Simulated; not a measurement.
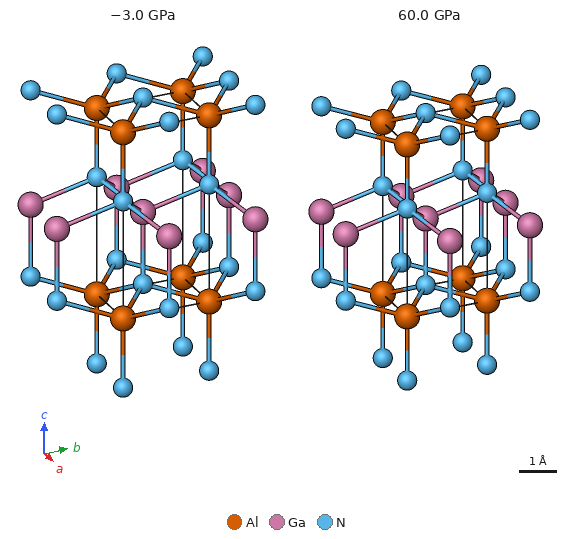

Crystalline AlGaN2 (set up in P3m1), relaxed (cell and atoms) at several target pressures. The picture shows the first and the last member. A ball-and-stick model of the cell of the calculation, seen slightly off an axis.

Computed with an electronic-structure code: DFT PBE, scalar-relativistic, plane waves, PAW. (plane-wave cutoff 420 eV; k-point mesh 12 × 12 × 6; occupations gaussian; smearing width 0.02 eV; no spin polarisation; cell and atoms relaxed; force threshold 0.008 eV/Å)

```tsv
pressure (GPa)	volume (Å³/atom)	a (Å)	c (Å)	band gap (eV)
−3.0	11.399	3.190	5.173	2.56
0.0	11.205	3.172	5.143	2.69
3.0	11.029	3.156	5.115	2.80
8.0	10.760	3.130	5.072	2.98
15.0	?	?	?	?
30.0	9.877	3.044	4.923	3.61
60.0	9.065	2.961	4.775	4.24
```

Estimate the missing row from the others, and compare with the calculation.

Murnaghan's form V = V₀(1 + B′P/B₀)^(−1/B′), with V₀ = 11.205 Å³ from the row at zero pressure, fits the other rows with B₀ = 184 GPa and B′ = 3.81 (largest miss 0.007 Å³). At 15.0 GPa it gives 11.205 × (1 + 3.81 × 15.0/184)^(−1/3.81) = 10.437 Å³ per atom. The calculation gives 10.440 Å³/atom (a = 3.100 Å, c = 5.019 Å). The estimate is 0.003 Å³/atom too low. For the gap a parabola through the rows 0.0, 3.0, 8.0 gives 3.23 eV, and the calculation 3.20 eV (semilocal gaps, lower than measured ones as a rule). From the first member to the last: Ga–N 1.995 → 1.845 Å, Al–N 1.932 → 1.787 Å, Ga–N 1.962 → 1.822 Å.

The whole series:

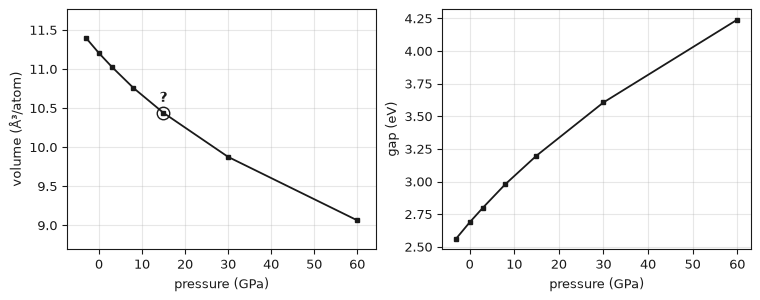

Cost: 7 of the runs behind this (inputs of 4 atoms) took 23 to 45 s of wall time each (median 31 s), on one thread of Arm Neoverse V2 or Intel Xeon Platinum 8375C (Ice Lake). For example: PBE cell relaxation, 36 s. Launch command: `dft run input.yaml --threads 1 --pin off --max-ram 2560MiB --backend cpu --events-out ev --progress --plain --runs-dir out`. The hosts were shared, so the times are rough. The program was a development build.
